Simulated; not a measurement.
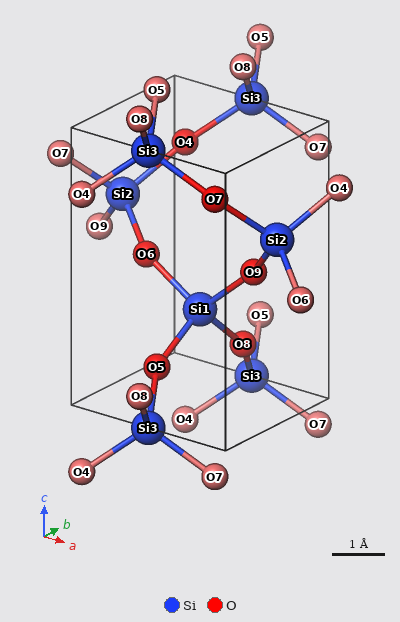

**Figure 1.** The input geometry of run A (ball-and-stick view of the cell of the calculation, seen slightly off an axis; neighbours outside the cell are drawn fainter; atoms are numbered from 1 in the order of the input). An atom can appear more than once, as a periodic image. Near neighbours in the periodic cell (some may lie outside the picture): Si has 4 O at 1.61 Å; O has 2 Si at 1.61 Å.

# What a change does: geometry relaxation on SiO$_{2}$

System: SiO$_{2}$ (P6₂22, 9 atoms in the cell).
Method of run A: DFT, r2SCAN, plane waves, PAW, no spin polarisation.

The structure derives from an entry of the Crystallography Open Database. Text and figures count atoms from 1; the logs count them from 0 in places.

**Input file, run A**
```yaml
crystal:
  lattice:
    - [5.0605144926, 0.0, 0.0]
    - [-2.5302572463, 4.3825341068, 0.0]
    - [0.0, 0.0, 5.5488391988]
  atoms:
    - { symbol: Si, position: [0.5, 0.5, 0.3333333333] }
    - { symbol: Si, position: [0.0, 0.5, 0.6666666667] }
    - { symbol: Si, position: [0.5, 0.0, 0.0] }
    - { symbol: O, position: [0.2081757168, 0.7918242832, 0.8333333333] }
    - { symbol: O, position: [0.4163514336, 0.2081757168, 0.1666666667] }
    - { symbol: O, position: [0.2081757168, 0.4163514336, 0.5] }
    - { symbol: O, position: [0.7918242832, 0.2081757168, 0.8333333333] }
    - { symbol: O, position: [0.5836485664, 0.7918242832, 0.1666666667] }
    - { symbol: O, position: [0.7918242832, 0.5836485664, 0.5] }
kpoints:
  mp_grid: { grid: [6, 6, 4], shift: [0.5, 0.5, 0.5] }
hamiltonian:
  xc: r2scan
scf:
  occupations: { method: gaussian, width: 0.02 }
output:
  forces: true
  eigenvalues: true
  stress: true
relax:
  adjacent_minimum: "off"
  f_tol: 0.005
  max_steps: 80
  cell: { stress_tol: 0.05 }
```

Command:
```bash
dft run input.yaml --threads 2 --pin off --max-ram 5120MiB --backend cpu --events-out ev --progress --plain --runs-dir out
```

Hardware: 2 threads of Arm Neoverse V1, 24 GiB of memory available, shared host.

**Output, shortened to warnings, some set-up lines, iterations and results (run A)**
```
Warning: crystal.symmetry: narrowed to the stabiliser of the k-point mesh — unitary ops 12 → 4; excluded 8 operations that carry a point of the 6×6×4 mesh (shift [0.5, 0.5, 0.5]) off the mesh (the run samples exactly the mesh kpoints.mp_grid names, as under crystal.symmetry.detect: false, and its converged state has the mesh's symmetry, not the crystal's; ε∞, the Born charges and the force …
Basis set: ecut = 500 eV, 3147 PW (Γ), exchange–correlation on 160×160×180 points (64 copies of the dense FFT grid, shifted against one another)
Symmetry: 4 space group operations
k-points: 24 of 144 (time reversal used)
Initial density: superposition of atomic densities (neutral atoms: chi_scale 0, normalization atom), corrected by the library's trained network
[...]
SCF iter   1: F=—  HF=-5339.944620 eV  |F-HF|=—  |Δ(HF+E_count)|=         —  Δρ=6.49e-3  dr2=5.11e-2  dr2_τ=7.84e-1  ethr=1.77e-3  ⟨swp⟩=7.1  Hψ=4241  notcnv=0  defer=1
SCF iter   2: F=—  HF=-5340.198784 eV  |F-HF|=—  |Δ(HF+E_count)|=   2.54e-1  Δρ=4.40e-3  dr2=1.57e-2  dr2_τ=1.20e-3  ethr=1.06e-4  ⟨swp⟩=3.1  Hψ=1892  notcnv=0  defer=51
SCF iter   3: F=—  HF=-5340.196595 eV  |F-HF|=—  |Δ(HF+E_count)|=   2.19e-3  Δρ=5.53e-4  dr2=2.82e-4  dr2_τ=1.54e-4  ethr=3.27e-5  ⟨swp⟩=2.0  Hψ=1338  notcnv=0  defer=51
SCF iter   4: F=—  HF=-5340.196635 eV  |F-HF|=—  |Δ(HF+E_count)|=   4.04e-5  Δρ=2.23e-4  dr2=3.32e-5  dr2_τ=2.61e-6  ethr=5.88e-7  ⟨swp⟩=2.0  Hψ=1312  notcnv=0  defer=51
SCF iter   5: F=—  HF=-5340.196710 eV  |F-HF|=—  |Δ(HF+E_count)|=   7.55e-5  Δρ=9.02e-5  dr2=9.02e-6  dr2_τ=5.16e-7  ethr=6.91e-8  ⟨swp⟩=2.0  Hψ=1300  notcnv=0  defer=51
[... 18 lines ...]
SCF iter   3: F=—  HF=-5340.197067 eV  |F-HF|=—  |Δ(HF+E_count)|=   1.57e-8  Δρ=2.55e-6  dr2=5.30e-9  dr2_τ=1.04e-9  ethr=3.67e-11  ⟨swp⟩=2.0  Hψ=1224  notcnv=0
SCF iter   4: F=—  HF=-5340.197067 eV  |F-HF|=—  |Δ(HF+E_count)|=   1.44e-9  Δρ=8.08e-7  dr2=3.81e-10  dr2_τ=9.54e-11  ethr=1.11e-11  ⟨swp⟩=3.0  Hψ=1435  notcnv=0
SCF iter   5: F=-5340.197067 eV  HF=-5340.197067 eV  |F-HF|=7.28e-12  |Δ(HF+E_count)|=  2.00e-11  Δρ=1.73e-7  dr2=1.74e-11  dr2_τ=2.28e-12  ethr=1.00e-12  ⟨swp⟩=5.7  Hψ=2938  …
SCF 4 converged in 5 iterations: F = -5340.197067 eV  dr2 = 1.74e-11
relax step   4: F+E_penalty+E_count = -5340.19706714 eV  Δ(F+E_penalty+E_count) = +9.034e-5 eV  max|allowed force component| = 3.221e-3 eV/Å  Δτ_max = 0.0000 Å  P = +0.007 …
basis re-selected at this cell: Δ(F+E_penalty+E_count) = +9.034e-5 eV, ΔP = +0.001 GPa vs the last step (what re-selecting the basis moved, of the pressure what is left beyond the Pulay correction that the steps carried, after the strain that the cell walked since its last selection, with what the …
SCF converged after 5 iterations
Free energy (F): -5340.197067 eV
Harris-Foulkes:  -5340.197067 eV  (|F-HF|=7.28e-12)
Internal energy: -5340.197067 eV  (E = F + TS)
E sigma→0 (E₀):  -5340.197067 eV
Fermi energy:    4.671195 eV
--- Per-component energies (eV) ---
  E_band       = -278.427059
  E_kinetic    = 1215.957921
  E_local      = -3180.416044  (includes V_loc(G=0)·N_el)
  E_nonlocal   = 354.003472
  E_hartree    = 1157.674947
  E_xc         = -599.923036
  E_vxc        = -794.210306  (∫ρ·V_xc dr)
  E_paw        = -2526.121282  (= ΣΔE_a)
  E_vpaw       = -239.198947  (= ΣTr[D̂ρ^β])
  E_aug_tail   = 0.006275  (compensation charges beyond the density's cutoff)
  E_vtau       = 50.080671  (kinetic-family band-sum trace: ∫τ·v_τ [+ j·A + Jᵃ·Aᵃ] dr)
  E_ewald      = -1760.958375
  E_core_change = -0.420944  (= ΣΔE_core)
  E_smearing   = -0.000000  (= −TS)
  E_closure    = -0.000000  (closes the sum)
  Σ components = -5340.197067   (vs F -5340.197067, Δ=0.00e0)
--- Forces (eV/Å), atoms counted from 1 ---
  atom   1  Si    -0.00000000     0.00000000    -0.00000000
  atom   2  Si     0.00000000     0.00000000     0.00003288
  atom   3  Si     0.00000000     0.00000000    -0.00003288
  atom   4  O      0.00279985    -0.00161649    -0.00000000
  atom   5  O      0.00279274     0.00160397    -0.00000783
  atom   6  O     -0.00000729     0.00322057     0.00000783
  atom   7  O     -0.00279985     0.00161649    -0.00000000
  atom   8  O     -0.00279274    -0.00160397    -0.00000783
  atom   9  O      0.00000729    -0.00322057     0.00000783
  max |Σ_I F_I| component: 4.01e-18 eV/Å
--- Stress (GPa, compression-positive) ---
        0.013533      -0.000041      -0.000000
       -0.000041       0.013486      -0.000000
       -0.000000      -0.000000      -0.005656
  P = ⅓ Tr σ = 0.0071 GPa (0.071 kbar)
--- Relaxed structure (3 steps of the walk, 3 accepted, 1 SCFs on fresh bases) ---
[...]
```

For run B the input was changed thus:
```diff
+basis:
+  ecutwfc: 500
-  mp_grid: { grid: [6, 6, 4], shift: [0.5, 0.5, 0.5] }
+  mp_grid: { grid: [6, 6, 4] }
+  write_density: true
+  write_potential: true
+  elf: true
+  volumetric_format: npy
```

What does this change do to the results?

The energy doesn't change within 0.01 meV per atom. The gap on the mesh goes from 6.55 to 6.30 eV. The number of SCF iterations is the same. The irreducible k-points go from 24 to 21.

**Output, shortened to warnings, some set-up lines, iterations and results (run B)**
```
Basis set: ecut = 500 eV, 3147 PW (Γ), exchange–correlation on 160×160×180 points (64 copies of the dense FFT grid, shifted against one another)
Symmetry: 12 space group operations
k-points: 21 of 144 (time reversal used)
Initial density: superposition of atomic densities (neutral atoms: chi_scale 0, normalization atom), corrected by the library's trained network
[...]
SCF iter   1: F=—  HF=-5339.945074 eV  |F-HF|=—  |Δ(HF+E_count)|=         —  Δρ=6.46e-3  dr2=5.03e-2  dr2_τ=7.83e-1  ethr=1.77e-3  ⟨swp⟩=7.2  Hψ=3798  notcnv=0
SCF iter   2: F=—  HF=-5340.198890 eV  |F-HF|=—  |Δ(HF+E_count)|=   2.54e-1  Δρ=4.39e-3  dr2=1.59e-2  dr2_τ=1.16e-3  ethr=1.05e-4  ⟨swp⟩=3.3  Hψ=1659  notcnv=0  defer=47
SCF iter   3: F=—  HF=-5340.196591 eV  |F-HF|=—  |Δ(HF+E_count)|=   2.30e-3  Δρ=5.35e-4  dr2=2.19e-4  dr2_τ=1.50e-4  ethr=3.31e-5  ⟨swp⟩=2.0  Hψ=1167  notcnv=0  defer=47
SCF iter   4: F=—  HF=-5340.196654 eV  |F-HF|=—  |Δ(HF+E_count)|=   6.32e-5  Δρ=2.18e-4  dr2=3.18e-5  dr2_τ=2.48e-6  ethr=4.57e-7  ⟨swp⟩=2.0  Hψ=1148  notcnv=0  defer=47
SCF iter   5: F=—  HF=-5340.196730 eV  |F-HF|=—  |Δ(HF+E_count)|=   7.60e-5  Δρ=8.74e-5  dr2=8.60e-6  dr2_τ=5.01e-7  ethr=6.62e-8  ⟨swp⟩=2.0  Hψ=1134  notcnv=0  defer=47
[... 18 lines ...]
SCF iter   3: F=—  HF=-5340.197054 eV  |F-HF|=—  |Δ(HF+E_count)|=   1.73e-8  Δρ=2.69e-6  dr2=5.73e-9  dr2_τ=1.19e-9  ethr=3.90e-11  ⟨swp⟩=2.0  Hψ=1070  notcnv=0
SCF iter   4: F=—  HF=-5340.197054 eV  |F-HF|=—  |Δ(HF+E_count)|=   1.56e-9  Δρ=8.74e-7  dr2=4.66e-10  dr2_τ=1.10e-10  ethr=1.19e-11  ⟨swp⟩=3.0  Hψ=1230  notcnv=0
SCF iter   5: F=-5340.197054 eV  HF=-5340.197054 eV  |F-HF|=1.00e-11  |Δ(HF+E_count)|=  4.73e-11  Δρ=1.60e-7  dr2=1.60e-11  dr2_τ=2.20e-12  ethr=1.00e-12  ⟨swp⟩=5.1  Hψ=3515  …
SCF 4 converged in 5 iterations: F = -5340.197054 eV  dr2 = 1.60e-11
relax step   4: F+E_penalty+E_count = -5340.19705396 eV  Δ(F+E_penalty+E_count) = +1.239e-4 eV  max|allowed force component| = 3.219e-3 eV/Å  Δτ_max = 0.0000 Å  P = +0.008 …
basis re-selected at this cell: Δ(F+E_penalty+E_count) = +1.239e-4 eV, ΔP = +0.001 GPa vs the last step (what re-selecting the basis moved, of the pressure what is left beyond the Pulay correction that the steps carried, after the strain that the cell walked since its last selection, with what the …
SCF converged after 5 iterations
Free energy (F): -5340.197054 eV
Harris-Foulkes:  -5340.197054 eV  (|F-HF|=1.00e-11)
Internal energy: -5340.197054 eV  (E = F + TS)
E sigma→0 (E₀):  -5340.197054 eV
Fermi energy:    4.553293 eV
--- Per-component energies (eV) ---
  E_band       = -278.426646
  E_kinetic    = 1215.957724
  E_local      = -3180.414481  (includes V_loc(G=0)·N_el)
  E_nonlocal   = 354.003919
  E_hartree    = 1157.674312
  E_xc         = -599.922985
  E_vxc        = -794.210235  (∫ρ·V_xc dr)
  E_paw        = -2526.121426  (= ΣΔE_a)
  E_vpaw       = -239.199105  (= ΣTr[D̂ρ^β])
  E_aug_tail   = 0.006275  (compensation charges beyond the density's cutoff)
  E_vtau       = 50.080667  (kinetic-family band-sum trace: ∫τ·v_τ [+ j·A + Jᵃ·Aᵃ] dr)
  E_ewald      = -1760.959448
  E_core_change = -0.420944  (= ΣΔE_core)
  E_smearing   = -0.000000  (= −TS)
  E_closure    = 0.000000  (closes the sum)
  Σ components = -5340.197054   (vs F -5340.197054, Δ=0.00e0)
--- Forces (eV/Å), atoms counted from 1 ---
  atom   1  Si     0.00000000     0.00000000    -0.00000000
  atom   2  Si     0.00000000     0.00000000    -0.00000000
  atom   3  Si     0.00000000    -0.00000000    -0.00000000
  atom   4  O      0.00278781    -0.00160954     0.00000000
  atom   5  O      0.00278781     0.00160954    -0.00000000
  atom   6  O      0.00000000     0.00321908    -0.00000000
  atom   7  O     -0.00278781     0.00160954     0.00000000
  atom   8  O     -0.00278781    -0.00160954    -0.00000000
  atom   9  O     -0.00000000    -0.00321908     0.00000000
  max |Σ_I F_I| component: 2.14e-17 eV/Å
--- Stress (GPa, compression-positive) ---
        0.013892      -0.000000       0.000000
        0.000000       0.013892      -0.000000
        0.000000       0.000000      -0.005034
  P = ⅓ Tr σ = 0.0076 GPa (0.076 kbar)
--- Relaxed structure (3 steps of the walk, 3 accepted, 1 SCFs on fresh bases) ---
  F+E_penalty+E_count = -5340.19705396 eV   max|allowed force component| = 3.219e-3 eV/Å   (the final SCF, on the basis selected at the relaxed cell)
[...]
```

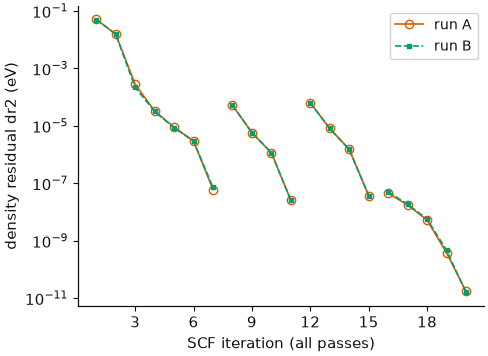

**Figure 2.** Convergence of the two runs: density residual dr2 against the SCF iteration. A break in a curve parts two SCF passes. Run A takes 20 iterations in all, and run B takes 20.

**The two runs side by side**

| quantity | run A | run B |
| --- | --- | --- |
| outcome | converged | converged |
| free energy per atom (eV) | −593.3552 | −593.3552 |
| gap on the mesh (eV) | 6.55 | 6.30 |
| pressure (GPa) | 0.01 | 0.01 |
| largest force (eV/Å) | 0.003 | 0.003 |
| SCF iterations | 20 | 20 |
| irreducible k-points | 24 | 21 |
| wall time (shared host) | 47 s | 39 s |

For run A: Warnings: the k-point mesh lowers the symmetry that the run can use.
